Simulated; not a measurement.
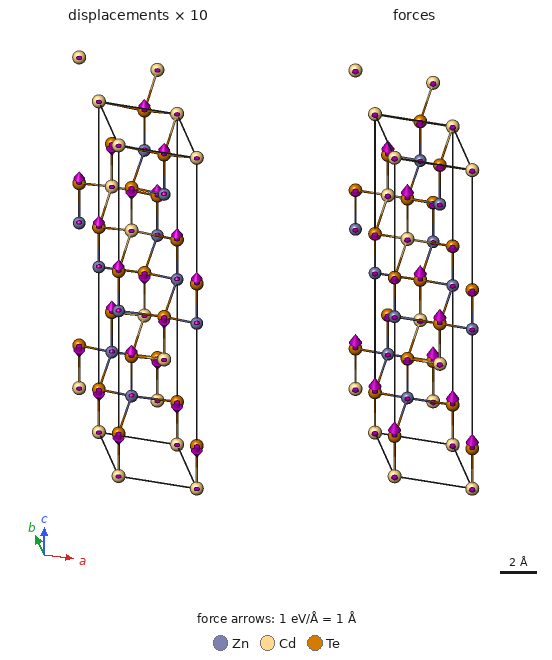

Left: a symmetric starting cell of ZnCdTe₂, with purple arrows for the displacements applied to it (without the part that the change of the cell carries along). Right: the displaced structure with the computed forces. Besides, the cell is strained by −3.7 % along c and −0.7 % across it (volume −4.9 %). Style: ball-and-stick. Shown: the conventional cell (3 times the calculation's cell), repeated 1 × 2 × 1 with one cell outlined, from a free direction. Lengths and directions refer to the drawn axes.

Computed with DFT PBE, scalar-relativistic, plane waves, PAW. Settings: plane-wave cutoff 420 eV; k-point mesh 9 × 9 × 9; occupations gaussian; smearing width 0.05 eV; no spin polarisation.

Q: Describe the distortion and the response.

A: Atoms are displaced by up to 0.08 Å (root mean square over those that move 0.06 Å) relative to the cell: Cd 0.02 Å along −c, Zn 0.02 Å along +c. No relaxation follows. The starting cell wasn't computed here and needn't be at equilibrium, so pressure and forces aren't due to the change alone. Near-neighbour distances before and after: Cd–Te 2.865 → 2.698 Å, Cd–Te 2.820 → 2.756 Å, Te–Zn 2.667 → 2.628 Å, Te–Zn 2.742 → 2.747 Å. The space group stays R3m (No. 160). The pressure is 2.5 GPa (not all of it need come from the change, since the unchanged cell can be under pressure at this level too). The principal stresses (compression positive) are 4.4 GPa along c and 1.5 GPa across it. The largest force is 1 eV/Å, on a Te atom. The forces mostly point back along the displacements (cosine −0.87).

Cost: the PBE single point behind this (4 atoms in its input) took 79 s of wall time on one thread (processor not recorded). Command: `dft run input.yaml --threads 1 --pin off --max-ram 1331MiB --backend cpu --events-out ev --progress --plain --runs-dir out`. The program was a development build.
